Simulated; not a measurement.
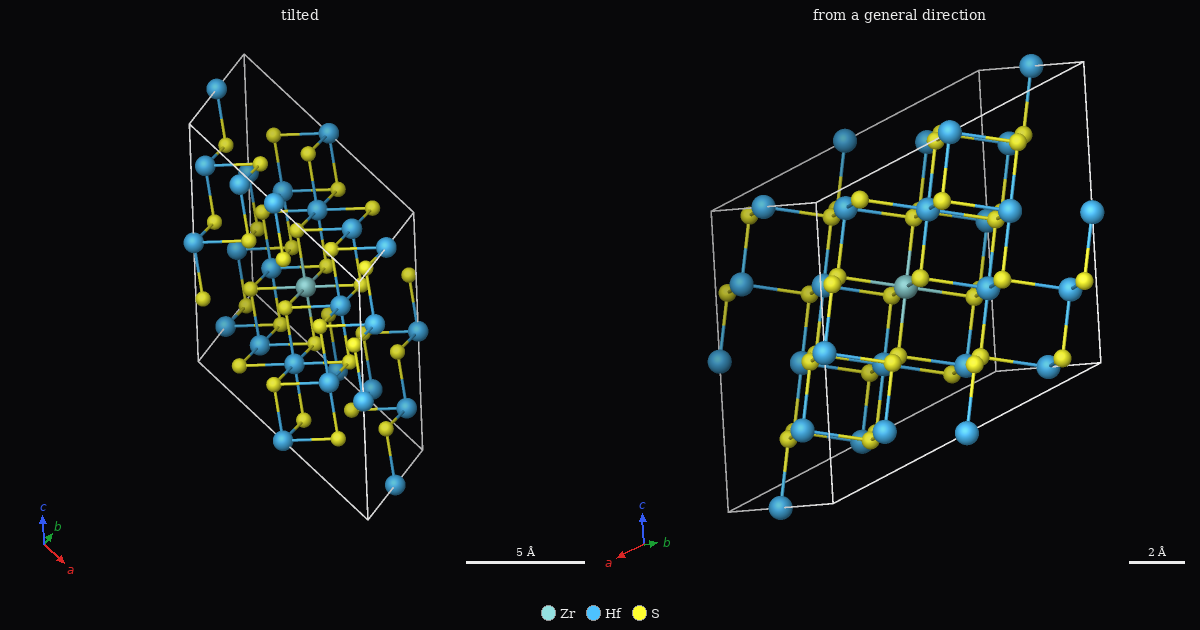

The image is a ball-and-stick drawing of a crystal, viewed slightly off an axis and from a general direction. Atoms at the boundary of the supercell (the box) are drawn once for each face, edge or corner they touch. The host is HfS₂, in a cell of 48 sites, and the cell is neutral.

**Where does the cell differ from the host, and how?**

Zirconium on a hafnium site (a substitutional impurity). It is bonded to six S in an octahedral arrangement at about 2.6 Å. Some metal-metal contacts may not be counted.

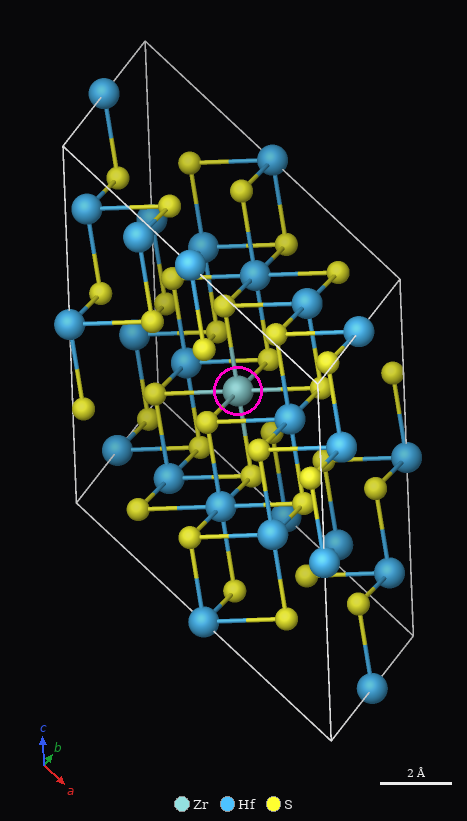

The same cell with a ring at the defect's site.

The atoms were relaxed in the host's cell with DFT PBE+D3(BJ), scalar-relativistic, plane waves, PAW.

Time and hardware: the PBE+D3(BJ) relaxation behind this (48 atoms in its input) took 2.4 min on 4 threads of Arm Neoverse V2, with a peak memory of 6.1 GiB. The machine was shared with other jobs. The program was a development build.
